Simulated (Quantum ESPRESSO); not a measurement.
# A series of single points on TiO2

System: TiO2 (6 atoms in the cell).
Method: Kohn-Sham DFT of a periodic cell, LDA, GBRV 1.5 LDA, no spin polarisation (Quantum ESPRESSO 7.5).

The 7 runs differ only in the geometry, by an even scaling of the cell at fixed fractional positions. The structure derives from an entry of the Crystallography Open Database.

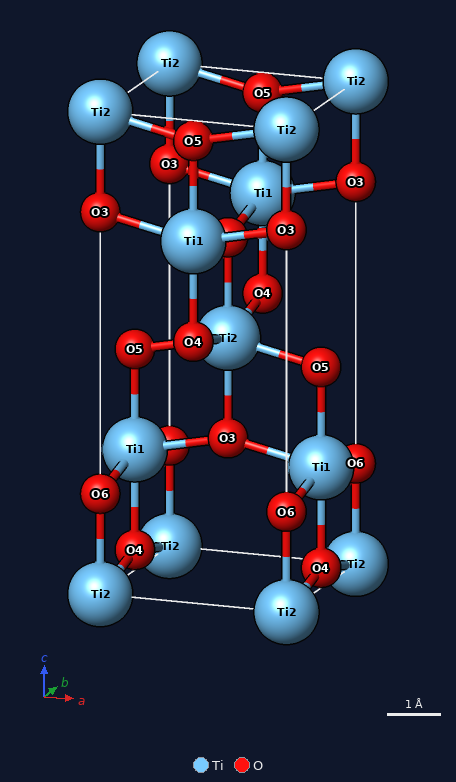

Figure 1. The structure of run 4 (ball-and-stick view of the cell 2 times as large as that of the calculation, set on its symmetry axes, seen slightly off an axis; atoms are numbered from 1 in the order of the input). An atom can appear more than once, as a periodic image.

**Input of run 4**
```
&CONTROL
  calculation = 'scf'
  prefix = 'pwscf'
  outdir = './tmp'
  pseudo_dir = './pseudo'
  tstress = .true.
  disk_io = 'nowf'
/
&SYSTEM
  ibrav = 0
  nat = 6
  ntyp = 2
  ecutwfc = 45
  ecutrho = 360
  nbnd = 33
  occupations = 'smearing'
  smearing = 'fd'
  degauss = 0.00367493
/
&ELECTRONS
  conv_thr = 1.2d-09
  electron_maxstep = 120
  mixing_beta = 0.5
/
ATOMIC_SPECIES
Ti    47.8670 ti_lda_v1.4.uspp.F.UPF
O     15.9990 o_lda_v1.2.uspp.F.UPF
CELL_PARAMETERS angstrom
  -1.8921000000    1.8921000000    4.7573000000
   1.8921000000   -1.8921000000    4.7573000000
   1.8921000000    1.8921000000   -4.7573000000
ATOMIC_POSITIONS crystal
Ti     0.7500000000    0.2500000000    0.5000000000
Ti     0.0000000000    0.0000000000    0.0000000000
O      0.7919000000    0.7919000000    0.0000000000
O      0.5419000000    0.0419000000    0.5000000000
O      0.9581000000    0.4581000000    0.5000000000
O      0.2081000000    0.2081000000    0.0000000000
K_POINTS automatic
8 8 8 0 0 0
```

Command:
```bash
OMP_NUM_THREADS=1 mpirun -n 2 pw.x -nk 2 -in pw.in > pw.out
```

Run 6 differs from it as follows:
```diff
-  -1.8921000000    1.8921000000    4.7573000000
-   1.8921000000   -1.8921000000    4.7573000000
-   1.8921000000    1.8921000000   -4.7573000000
+  -1.9169989080    1.9169989080    4.8199032318
+   1.9169989080   -1.9169989080    4.8199032318
+   1.9169989080    1.9169989080   -4.8199032318
```

**Results, with one run withheld**

| run | volume per atom (Å³) | free energy per atom, from the lowest run given (meV) | pressure (GPa) | gap on the mesh (eV) |
| --- | --- | --- | --- | --- |
| 1 | 10.673 | 10.46 | 8.94 | 2.19 |
| 2 | 10.900 | 1.50 | 3.40 | 2.15 |
| 3 | 11.127 | 0.00 | −1.57 | 2.11 |
| 4 | 11.354 | 5.19 | −6.01 | 2.06 |
| 5 | 11.581 | 16.38 | −10.04 | 2.02 |
| 6 | 11.808 | ? | ? | ? |
| 7 | 12.035 | 54.39 | −16.86 | 1.93 |

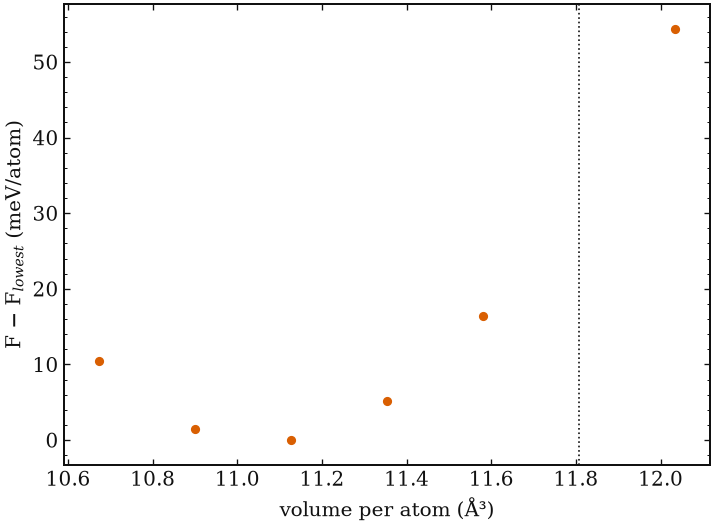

Figure 2. Free energy per atom of the runs given; the dotted line marks run 6.

Estimate the energy of run 6 from the others.

A cubic polynomial in V^(−2/3) (the Birch–Murnaghan form), fitted to the 6 runs given, misses them by under 0.01 meV per atom. With x = V^(−2/3) − 0.19901 Å⁻², it reads F = 2.3729 − 2193.7 x + 4.5171e+05 x² + 3.1628e+05 x³ (meV per atom). At run 6 it gives 32.97 meV per atom, and the run itself gives 32.96. The slope of the fit gives a pressure −dF/dV of −13.47 GPa there, and the run prints −13.64 GPa. The two needn't agree exactly: the fit is approximate, and the printed stress is taken on a finite basis. The fit has its minimum at 11.061 Å³ per atom, where V d²F/dV² gives 237 GPa. Cell shape and fractional positions are held, so this is the stiffness under even scaling; the relaxed bulk modulus wasn't computed. The gap on the mesh goes, without turning, from 2.19 eV in run 1 to 1.93 eV in run 7; run 6 has 1.98 eV. These are gaps of this functional on this mesh, which can miss the band edges; they aren't the measured gap.

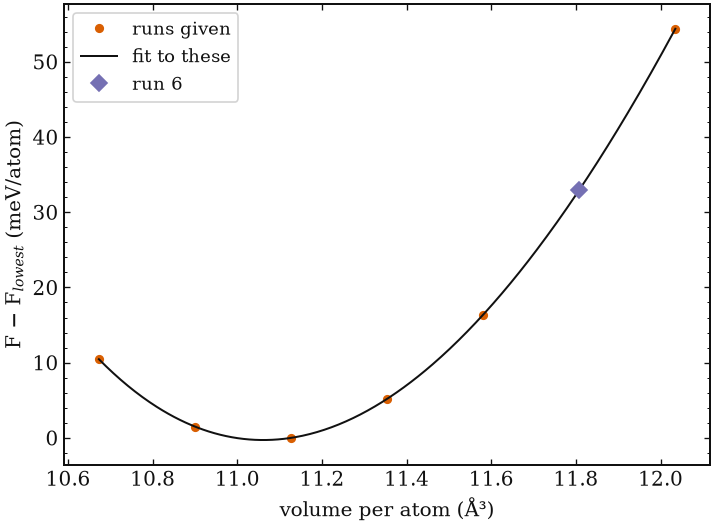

Figure 3. The fit and the withheld run.

**Some lines of the output (run 6)**
```
[...]
     total energy              =    -367.92432190 Ry
     total energy              =    -367.56652470 Ry
     total energy              =    -368.40018126 Ry
     total energy              =    -368.41584778 Ry
     total energy              =    -368.41774401 Ry
     total energy              =    -368.41776959 Ry
     total energy              =    -368.41777054 Ry
     total energy              =    -368.41777106 Ry
     total energy              =    -368.41777107 Ry
     the Fermi energy is     7.4670 ev
!    total energy              =    -368.41777108 Ry
     The total energy is F=E-TS. E is the sum of the following terms:
     Computing stress (Cartesian axis) and pressure
          total   stress  (Ry/bohr**3)                   (kbar)     P=     -136.37
```

Notes on the run: negative rho.

Run times: 7 timed runs behind this (LDA single point; inputs of 6 atoms) needed 1.9 to 2.2 min of wall time each (median 2.1 min), on 2 MPI ranks of Arm Neoverse N1. The hosts were shared, so the times are rough.
